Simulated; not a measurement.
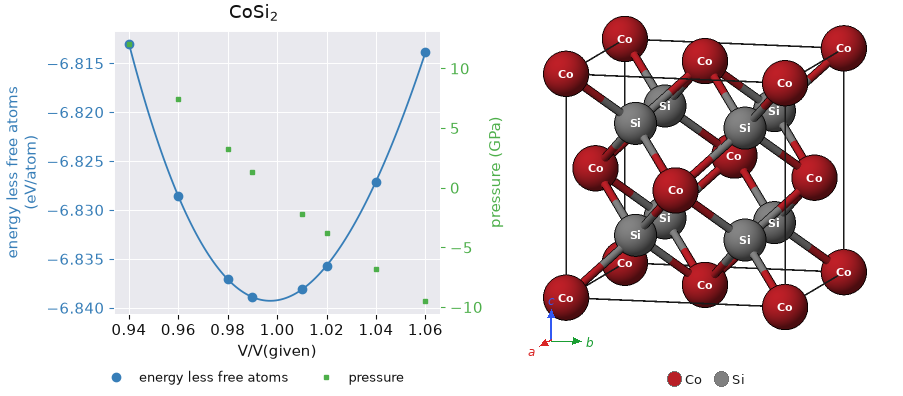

Caption: Energy less free atoms and pressure against V/V(given) for CoSi₂, space group Fm-3m (No. 225). The conventional cell is drawn beside the plot.

V(given) is 12.87 Å³/atom.

A third-order Birch–Murnaghan fit gives V0 = 12.83 Å³/atom, B0 = 179 GPa and B′ = 4.5. The energy less free atoms is −6.8130 eV/atom at V/V(given) 0.94 and −6.8139 eV/atom at 1.06; the lowest computed point is at V/V(given) 0.99 (−6.8389 eV/atom). The pressure falls from 12.1 GPa at V/V(given) 0.94 to −9.5 GPa at 1.06, and changes sign near 1.00.

How it was computed, with an electronic-structure code: periodic Kohn-Sham DFT of a crystal at fixed atoms, scaled to the stated factor times the given cell; pressure positive in compression, energy less spherical unpolarised free atoms. Level: PBE, collinear spin. The state reached is without moments.

- method: all-electron LAPW
- relativity: scalar
- k mesh: 11×11×11
- occupations: Fermi–Dirac
- smearing width: 0.05 eV
- basis error target: 1 (meV/atom)
- nucleus: Gaussian

Cell as given: a = 3.794 Å, b = 3.794 Å, c = 3.794 Å, α = 60.00°, β = 60.00°, γ = 60.00°; 3 atoms.

Keep in mind: the moment on Co can depend on the start.

One of the inputs:
```
crystal:
  lattice:
    - [0.0, 2.6914120256, 2.6914120256]
    - [2.6914120256, 0.0, 2.6914120256]
    - [2.6914120256, 2.6914120256, 0.0]
  atoms:
    - { symbol: Co, position: [0.0, 0.0, 0.0], spin: 2.0 }
    - { symbol: Si, position: [0.25, 0.25, 0.25] }
    - { symbol: Si, position: [0.75, 0.75, 0.75] }
magnetization:
  spin_polarized: true
kpoints:
  mp_grid: { grid: [11, 11, 11] }
  band_path:
    path:
      - [0.0, 0.0, 0.0]
      - [0.5, 0.0, 0.5]
      - [0.625, 0.25, 0.625]
      - [0.375, 0.375, 0.75]
      - [0.0, 0.0, 0.0]
      - [0.5, 0.5, 0.5]
      - [0.5, 0.25, 0.75]
      - [0.5, 0.0, 0.5]
    npoints: 5
scf:
  occupations: { method: fermi_dirac, width: 0.05 }
hamiltonian:
  xc: pbe
  pseudopotentials: { kind: all_electron, lapw: { basis_error: 0.001 } }
output:
  forces: true
  stress: true
  eigenvalues: true
```

Launched with:
```bash
dft run input.yaml --threads 1 --pin off --max-ram 4096MiB --backend cpu --events-out ev --progress --plain --runs-dir out
```

Run times: 8 timed runs behind this (inputs of 3 atoms) needed 28 to 36 s of wall time each (median 32 s), on one thread of Intel Xeon 6975P-C (Granite Rapids) or Intel Xeon Platinum 8581C (Emerald Rapids). The hosts were shared, so the times are rough. The program was a development build.
